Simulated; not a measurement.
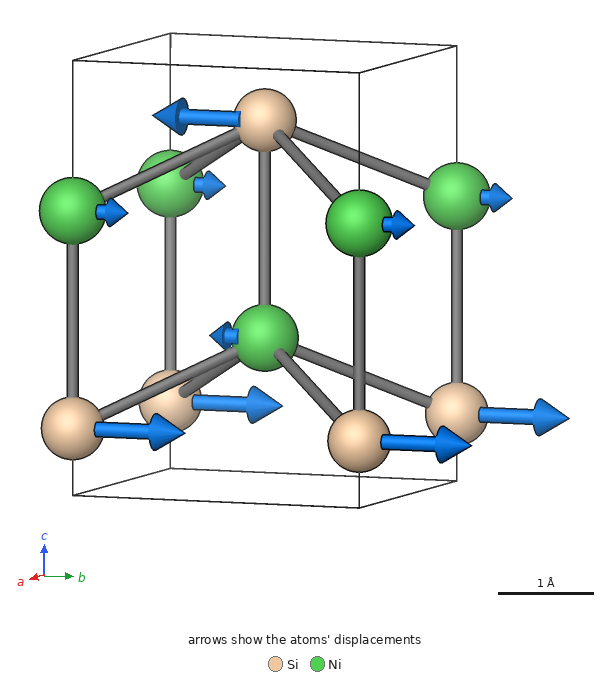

Lattice vibrations of a crystal of SiNi relaxed at 25 GPa, space group Pmmn (No. 59), at the zone centre. The optical levels lie at 201, 232, 286, 287, 327, 333, 413, 424, 465 cm⁻¹. One mode is drawn. The blue arrows are the displacements of the atoms (eigenvector over the root of the mass), of arbitrary overall length and sign. A ball-and-stick model of the cell of the calculation, seen slightly off an axis.

The calculation used an electronic-structure code, DFT PBE, scalar-relativistic, plane waves, PAW. (plane-wave cutoff 420 eV; k-point mesh 16 × 14 × 10; occupations fermi dirac; smearing width 0.15 eV; target pressure 25 GPa; no spin polarisation)

The frequencies depend somewhat on the k-mesh and the smearing.

> Which of these frequencies is the drawn mode's?

The level at 413 cm⁻¹. This is the B₃g mode, optical level 7 of 9, counted from below, Raman-active by symmetry. All motion is along b; atoms of one kind move against one another, with no net shift of any sublattice; the kinetic energy is shared as Si 80 %, Ni 20 %.

Limits of the set-up: an element that often carries a moment was run without spin polarisation.

The PBE phonon run behind this took 2.6 min of wall time on 2 threads of Arm Neoverse V1, with a peak memory of 1.9 GiB. Launch command: `dft run input.yaml --threads 2 --pin off --max-ram 7168MiB --backend cpu --events-out ev --progress --plain --runs-dir out`. The host was shared, so the time is rough. The program was a development build.
